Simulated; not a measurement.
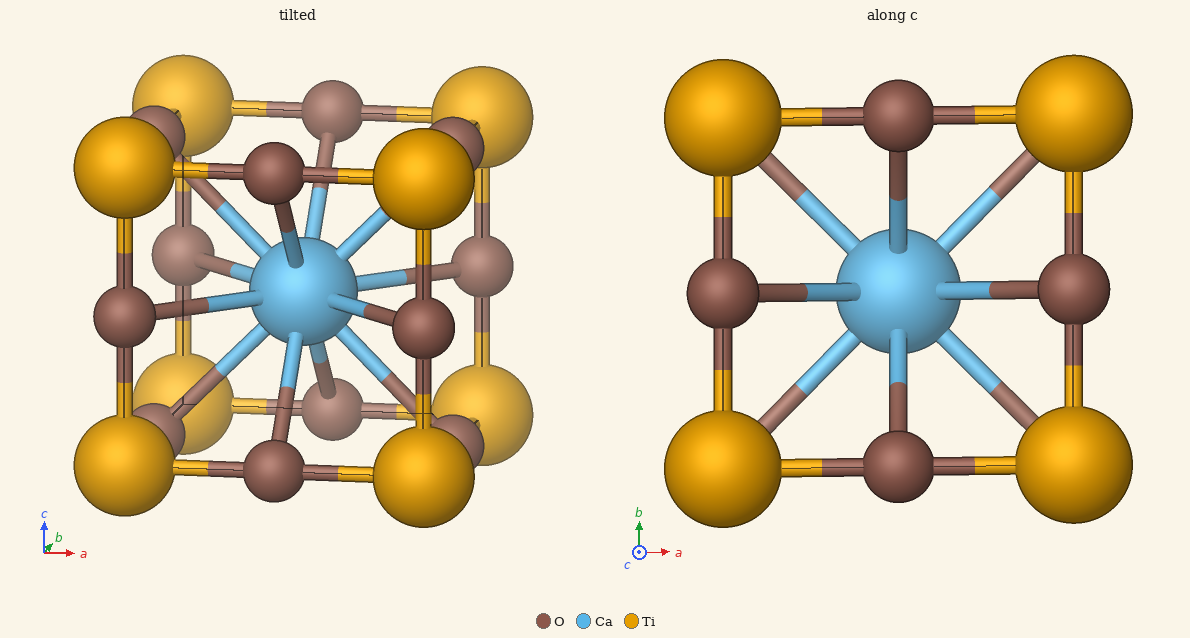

The structure above is drawn in ball-and-stick style and viewed slightly off an axis and along the c axis. The unit cell is outlined; an atom on or near a face, edge or corner is repeated at each equivalent position. Cell: a = 3.78 Å, b = 3.78 Å, c = 3.78 Å, α = 90.00°, β = 90.00°, γ = 89.31°.

Shown is a structure as deposited in the Crystallography Open Database, scaled to 100.4 % of the listed volume, as it stood before any relaxation. It went into a calculation with the program.

### What is this?

The material is CaTiO₃. Strictly the space group is Cmmm (No. 65, within 0.01 Å). It is a distorted form of a primitive cubic structure, space group Pm-3m (No. 221) within 0.25 Å: cubic perovskite. Atoms per cell: 5 (1 Ca, 1 Ti, 3 O). The neighbours of O are four Ca and two Ti in a distorted octahedral arrangement (about 2.7 Å to Ca, 1.9 Å to Ti). The Ca atoms are each bonded to twelve O in a cuboctahedral arrangement at about 2.7 Å. Ti bonds to six O in an octahedral arrangement at about 1.9 Å. The bonds build a three-dimensional framework.

Method used: DFT, PAW plane waves, r2SCAN. It ran with plane waves up to 500 eV, k-points about 0.24 Å⁻¹ apart, cold smearing of 0.043 eV, no spin polarisation.

### Classify it as metallic or gapped, with the value.

A semiconductor at this level, with a gap of 2.49 eV on the k-mesh.

### What are the atomic charges by Bader's partition?

Ca +1.63 e; Ti +2.35 e; O -1.33 e.

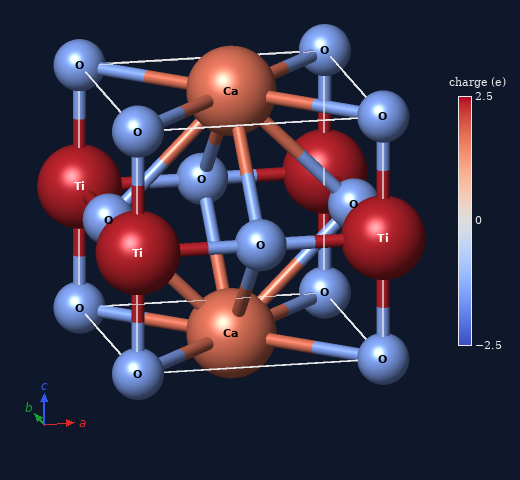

The atoms coloured by those charges. The run's cell of 5 atoms is drawn, so axes and origin can differ from the first picture.

### Does the calculation find this structure at rest?

No. All forces vanish to within 0.01 eV/Å. The pressure is 12.8 GPa, so the cell would expand.

Time and hardware: the run behind this (5 atoms in its input) took 33 s of wall time on one thread (processor not recorded). The program was a development build.
